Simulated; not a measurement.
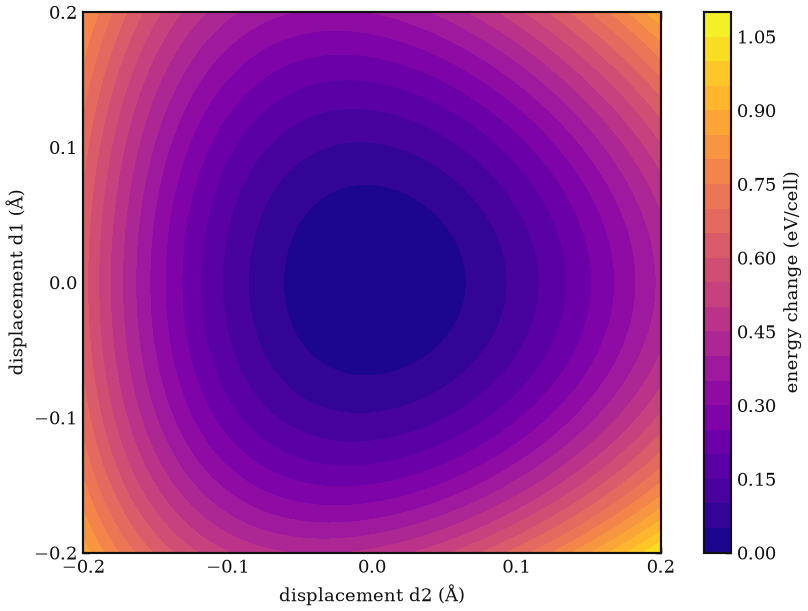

The figure shows the map of the energy change over displacement d2 and displacement d1.

Calculation: one atom of a crystal moved over a plane, all else fixed, by plane-wave density functional theory with PAW datasets, free energies less that of the undisturbed cell, pressure positive in compression. Level: r2SCAN, no spin polarisation.

### For which of these solids was it computed?
A. SiC, P6_3mc (No. 186), 10.3 Å³/atom, moved atom 3, direction 1 [0.70711, 0.70711, 0.0], direction 2 [0.0, 0.0, 1.0]
B. YS, Fm-3m (No. 225), 20.7 Å³/atom, moved atom 1, direction 1 [0.70711, 0.70711, 0.0], direction 2 [0.0, 0.0, 1.0]
C. CdAu, Pm-3m (No. 221), 18.6 Å³/atom, moved atom 1, direction 1 [0.70711, 0.70711, 0.0], direction 2 [0.0, 0.0, 1.0]

A, SiC: energy change from 0.00 eV/cell to 1.05 eV/cell. The others give: YS, energy change from 0.0000 eV/cell to 0.3131 eV/cell; CdAu, energy change from 0.0000 eV/cell to 0.1643 eV/cell.

For CdAu, limits of the calculation: reference crystal is not relaxed.

For YS, limits of the calculation: no spin polarisation, a magnetic state may lie lower; reference crystal is not relaxed.

Run times: 43 of the runs behind this (r2SCAN single point; inputs of 2 to 4 atoms) took 3.8 s to 1.8 min of wall time each (median 22 s), on 1 to 2 threads of various AMD EPYC, Arm Neoverse and Intel Xeon processors. The hosts were shared, so the times are rough. The program was a development build.
